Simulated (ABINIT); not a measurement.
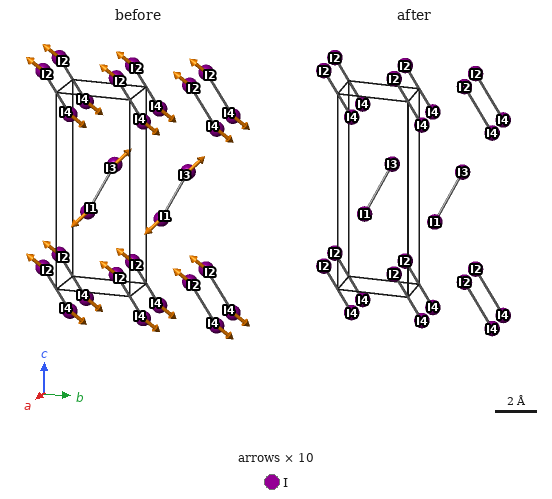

The structure of solid I (set up in Cmce) before (left) and after (right) a relaxation, at one scale. The orange arrows give the displacements (the part carried along by the change of the cell is left out), 10 times their true length.

The picture is a ball-and-stick view of the cell of the calculation, repeated 1 × 2 × 1 with one cell outlined, seen slightly off an axis.

The run lets cell and atoms move.

Theory: Kohn-Sham DFT of a periodic cell, PBEsol, PseudoDojo NC SR PBEsol v0.4.1 standard in ABINIT.

Input
```
# Pseudopotentials
pp_dirpath "./"
pseudos "I.upf"

# Structure
acell 4.353113857 4.353113857 9.79344 Angstrom
rprim
     0.8350424821    -0.5501854715     0.0000000000
     0.8350424821     0.5501854715     0.0000000000
     0.0000000000     0.0000000000     1.0000000000
ntypat 1
znucl 53
natom 4
typat 1 1 1 1
chkprim 0
chksymtnons 0
tolsym 1.0e-6
xred
   0.6493000000   0.3507000000   0.3844000000
   0.1493000000   0.8507000000   0.1156000000
   0.3507000000   0.6493000000   0.6156000000
   0.8507000000   0.1493000000   0.8844000000

# Plane-wave basis
ecut 35.0
ecutsm 0.5

# k points
kptopt 1
ngkpt 5 5 2
nshiftk 1
shiftk 0.0 0.0 0.0

# Exchange and correlation
ixc -116133

# Bands and occupations
nband 18
occopt 3
tsmear 0.00183747

# SCF cycle
nstep 80
tolvrs 1.0e-12

# Output
iomode 3
prteig 0
prtebands 0
prtwf 0
prtden 0

# Relaxation
ionmov 2
optcell 2
ntime 50
tolmxf 2.0e-5
dilatmx 1.08
```

Launched with:
```bash
abinit run.abi > log 2>&1
```

**Summarise the run.**

The run was cut off at its time limit before the relaxation converged, so the last structure is only a point on the way. The largest moves relative to the cell, 0.12 Å, are those of I1, I2, I3 and I4. I3 goes along [−3 3 1]. The drawn cell changes as follows: a = b 4.353 → 4.356 Å (+0.1 %), c 9.793 → 9.736 Å (−0.6 %), γ 66.8° → 59.8°; the volume changes by −6.4 %. Among the contacts that change: I1–I3 2.678 → 2.818 Å. The space group stays Cmce (No. 64). After 20 geometry steps the energy has fallen by 0.205 eV per cell of the calculation. The largest force component goes from 0.74 to 0.009 eV/Å. The pressure goes from 0.18 to −0.01 GPa.

Limits of the set-up: without a dispersion correction the spacing of layers or molecules that only dispersion holds together is unreliable.
